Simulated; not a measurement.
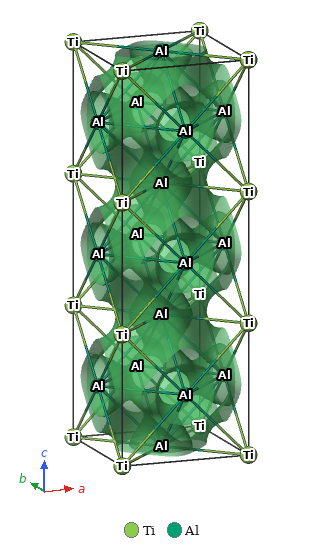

*TiAl3. Isosurface of the electron localisation function at 0.55 (green), seen slightly off an axis. Only the valence region is drawn (cores and ρ < 0.01 e/Å³ removed). Sticks mark near contacts.*

Space group Pm-3m; a structure from a database of computed crystals, not necessarily the ambient phase; computed without spin polarisation.

These are results of DFT PBEsol, scalar-relativistic, plane waves, PAW, not measurements.

Core electrons are frozen (PAW), and the valence fields are smoothed inside the atomic spheres.

### What do the ELF domains correspond to?

The ELF exceeds this value in one network that runs through the whole crystal, counted in one cell of 12 atoms. Any copies at cell faces, edges or corners count once. Along the contacts the grid gives the following. Ti–Al (2.79 Å): the ELF is about 0.35 at the midpoint. Al–Al (2.79 Å): the ELF peaks at about 0.65 between the atoms.

Time and hardware: a run of the PBEsol single point behind this (12 atoms in its input) took 29 s (wall time) on 2 threads of Arm Neoverse V2, with a peak memory of 0.74 GiB. The host was shared with other jobs. The program was a development build.
